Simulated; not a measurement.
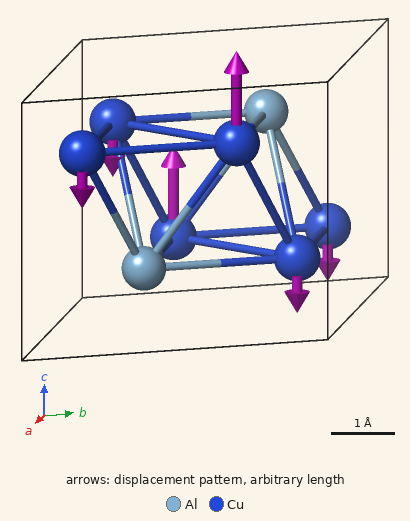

One vibrational mode of a crystal of AlCu$_{3}$ at the zone centre. Displacements are drawn as purple arrows; their common scale and sign are arbitrary. The picture is a ball-and-stick view of the cell of the calculation, seen slightly off an axis.

These are results of DFT PBEsol, scalar-relativistic, plane waves, PAW, not measurements.

Input
```yaml
crystal:
  lattice:
    - [5.1446000649, 0.0, 0.0]
    - [-2.5723000325, 4.4553543485, 0.0]
    - [0.0, 0.0, 4.1761331264]
  atoms:
    - { symbol: Al, position: [0.6666666667, 0.3333333333, 0.25] }
    - { symbol: Al, position: [0.3333333333, 0.6666666667, 0.75] }
    - { symbol: Cu, position: [0.3305652767, 0.1652826384, 0.75] }
    - { symbol: Cu, position: [0.8347173616, 0.1652826384, 0.75] }
    - { symbol: Cu, position: [0.8347173616, 0.6694347233, 0.75] }
    - { symbol: Cu, position: [0.6694347233, 0.8347173616, 0.25] }
    - { symbol: Cu, position: [0.1652826384, 0.8347173616, 0.25] }
    - { symbol: Cu, position: [0.1652826384, 0.3305652767, 0.25] }
basis:
  ecutwfc: 420
kpoints:
  mp_grid: { grid: [12, 12, 8] }
hamiltonian:
  xc: pbesol
scf:
  occupations: { method: fermi_dirac, width: 0.15 }
output:
  eigenvalues: true
phonons:
  method: dfpt
  eigenvectors: true
```

Command:
```bash
dft run input.yaml --threads 2 --pin off --max-ram 7168MiB --backend cpu --events-out ev --progress --plain --runs-dir out
```

The frequencies depend somewhat on the k-mesh and the smearing.

Question: Give the symmetry, activity and frequency of this mode.

Answer: This is the E₂u mode (doubly degenerate; one member of the set is drawn) at 24.0 meV, optical level 8 of 14, counted from below, silent by symmetry (neither infrared- nor Raman-active). The Al atoms stay at rest; atoms of one kind move against one another, with no net shift of their sublattice.

A run of the PBEsol phonon calculation behind this took 35 min of wall time on 2 threads of Arm Neoverse V1, with a peak memory of 5.2 GiB. The host was shared, and the program was a development build.
